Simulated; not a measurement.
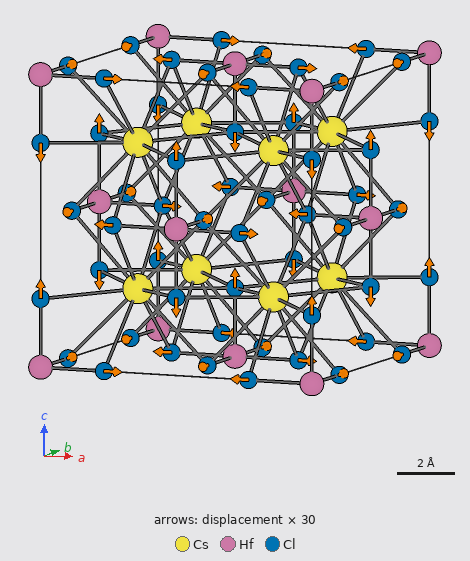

A relaxation of solid Cs₂HfCl₆ (set up in Fm-3m). The starting structure is drawn; orange arrows show the displacements (the part carried along by the change of the cell is left out), 30 times their true length.

A ball-and-stick model of the conventional cell (4 times the calculation's cell), seen slightly off an axis. Lengths and directions refer to the drawn axes.

Level of theory: DFT PBE+D3(BJ), scalar-relativistic, plane waves, PAW.

Input file:
```yaml
crystal:
  lattice:
    - [0.0, 5.24166632, 5.24166632]
    - [5.24166632, 0.0, 5.24166632]
    - [5.24166632, 5.24166632, 0.0]
  atoms:
    - { symbol: Cs, position: [0.75, 0.75, 0.75] }
    - { symbol: Cs, position: [0.25, 0.25, 0.25] }
    - { symbol: Hf, position: [0.0, 0.0, 0.0] }
    - { symbol: Cl, position: [0.76627636, 0.76627636, 0.23372363] }
    - { symbol: Cl, position: [0.76627636, 0.23372363, 0.76627636] }
    - { symbol: Cl, position: [0.23372363, 0.76627636, 0.23372363] }
    - { symbol: Cl, position: [0.23372363, 0.23372363, 0.76627636] }
    - { symbol: Cl, position: [0.23372363, 0.76627636, 0.76627636] }
    - { symbol: Cl, position: [0.76627636, 0.23372363, 0.23372363] }
basis:
  ecutwfc: 420
kpoints:
  mp_grid: { grid: [4, 4, 4] }
hamiltonian:
  xc: pbe
  dispersion: d3bj
scf:
  occupations: { method: gaussian, width: 0.02 }
output:
  forces: true
  stress: true
  eigenvalues: true
relax:
  adjacent_minimum: "off"
  f_tol: 0.01
  max_steps: 80
  cell: { stress_tol: 0.05 }
```

Launched with:
```bash
dft run input.yaml --threads 1 --pin off --max-ram 2048MiB --backend cpu --events-out ev --progress --plain --runs-dir out
```

Which element moves most?

Answer. Chlorine: up to 0.025 Å, against 0.000 Å for caesium.

What happened in the run?

Answer. The largest moves relative to the cell, 0.025 Å, are those of Cl4, Cl5, Cl6, Cl7, Cl8 and Cl9. Cl8 goes along −a. Cs and Hf stay in place. The drawn cell changes as follows: a = b = c 10.483 → 10.438 Å (−0.4 %); the volume changes by −1.3 %. Among the contacts that change: Cs1–Cl4 3.710 → 3.693 Å, Hf3–Cl4 2.450 → 2.464 Å. The space group stays Fm-3m (No. 225). After 3 accepted moves (4 points after the start) the energy has fallen by 11.4 meV per cell of the calculation. The largest force component goes from 0.2 to 0.0015 eV/Å. Pressure: 0.34 GPa at the start and −0.02 GPa at the end. The SCF was repeated once at an unchanged geometry on a basis and grid sized afresh for the cell, which shifted the energy by 0.2 meV per cell of the calculation at most.

Run time: the PBE+D3(BJ) cell relaxation behind this (9 atoms in its input) took 52 s of wall time on one thread of Arm Neoverse V1, with a peak memory of 0.56 GiB. The host was shared with other jobs. The program was a development build.
